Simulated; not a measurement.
## Electronic structure of EuZn2Ge2 in real space

Input

```
crystal:
  lattice:
    - [4.33163961, 0.0, 0.0]
    - [0.0, 4.33163961, 0.0]
    - [0.0, 0.0, 10.54497154]
  atoms:
    - { symbol: Eu, position: [0.0, 0.5, 0.24967014], spin: 7.45 }
    - { symbol: Eu, position: [0.5, 0.0, 0.75032986], spin: 7.45 }
    - { symbol: Ge, position: [0.0, 0.0, 0.0] }
    - { symbol: Ge, position: [0.5, 0.5, 0.0] }
    - { symbol: Ge, position: [0.5, 0.0, 0.36520899] }
    - { symbol: Ge, position: [0.0, 0.5, 0.63479101] }
    - { symbol: Zn, position: [0.5, 0.5, 0.5] }
    - { symbol: Zn, position: [0.0, 0.0, 0.5] }
    - { symbol: Zn, position: [0.5, 0.0, 0.13296277] }
    - { symbol: Zn, position: [0.0, 0.5, 0.86703723] }
basis:
  ecutwfc: 420
kpoints:
  mp_grid: { grid: [8, 8, 4] }
hamiltonian:
  xc: pbesol
scf:
  occupations: { method: gaussian, width: 0.05 }
  lower_state_search: "off"
output:
  forces: true
  stress: true
  eigenvalues: true
  populations: true
  hubbard: { sites: [{ species: Eu, l: f }] }
  write_density: true
  write_potential: true
  elf: true
  volumetric_format: npy
magnetization:
  spin_polarized: true
relax:
  adjacent_minimum: "off"
  f_tol: 0.005
  max_steps: 80
  cell: { stress_tol: 0.05 }
```

Run with:

```sh
dft run input.yaml --threads 8 --pin off --max-ram 14336MiB --backend cpu --events-out ev --progress --plain --runs-dir out
```

Below, planes, directions and counts refer to the conventional cell (a = 4.26 Å, b = 4.26 Å, c = 10.40 Å, α = 90.00°, β = 90.00°, γ = 90.00°).

The fields are those of the run's last geometry, not of the input's.

Space group P4/nmm; a structure from a database of computed crystals, not necessarily the ambient phase; no Hubbard U on the f states and no spin–orbit coupling; spin-polarised.

Method: DFT PBEsol, scalar-relativistic, plane waves, PAW.

Core electrons are frozen (PAW), and the valence fields are smoothed inside the atomic spheres.

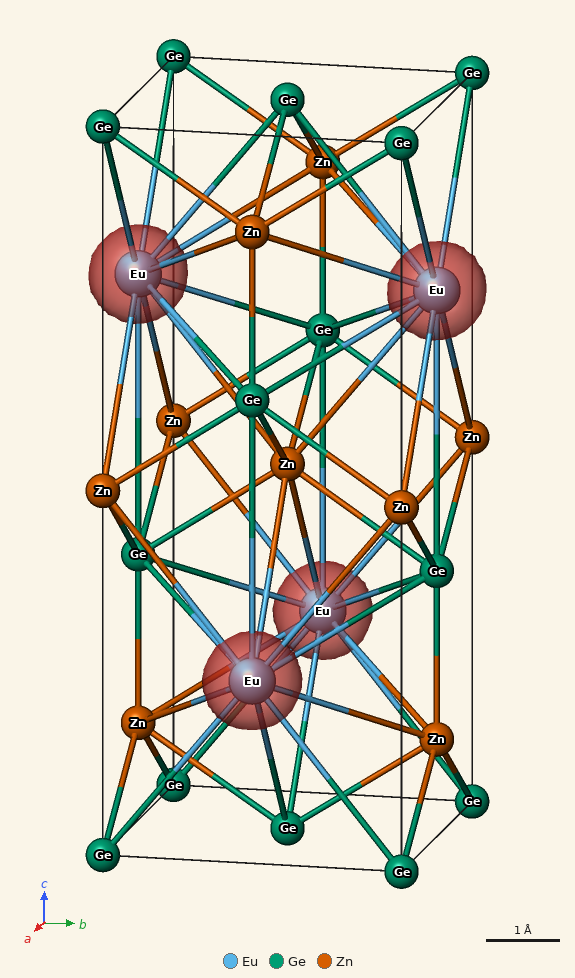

Figure 1. Isosurfaces of the spin density at +1 (red) and −1 e/Å³ (blue), seen slightly off an axis. Sticks mark near contacts.

**Which atoms carry the moments, and with what signs?**

The spin density sits on Eu: +6.8 μB (×2) in one cell of 10 atoms: parallel moments (a ferromagnetic arrangement) in this solution. The cell of the calculation (10 atoms) carries 13.7 μB of net spin moment. Only one sign reaches the isovalue.

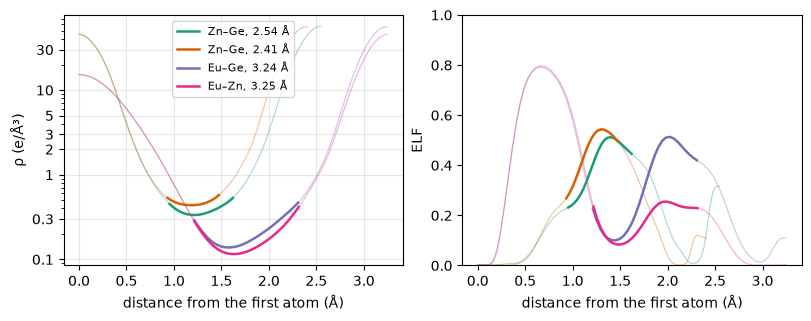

Figure 2. Valence pseudo-density and electron localisation function along straight lines between neighbouring atoms. Thin, pale parts lie inside the atomic spheres.

**Compare the contacts.**

Zn–Ge (2.54 Å): ρ is about 0.34 e/Å³ halfway; the ELF is about 0.45 at the midpoint.
Zn–Ge (2.41 Å): ρ is about 0.44 e/Å³ halfway; the ELF reaches about 0.55 near the midpoint.
Eu–Ge (3.24 Å): ρ at the midpoint is about 0.14 e/Å³; the ELF peaks at about 0.50 in the valence shell of Ge, 1.2 Å from its nucleus, and drops to about 0.10 between the two atoms; no localised pair shows between them.
Eu–Zn (3.25 Å): ρ at the midpoint is about 0.12 e/Å³; the ELF is about 0.10 at the midpoint: no shared electron pair shows on this line.

**Does the calculation give a band gap?**

It has no gap at the Fermi level at this level of theory.

The PBEsol cell relaxation behind this (10 atoms in its input) took 2.2 min of wall time on 8 threads of Arm Neoverse V1, with a peak memory of 1.8 GiB. The host was shared, so the time is rough. The program was a development build.
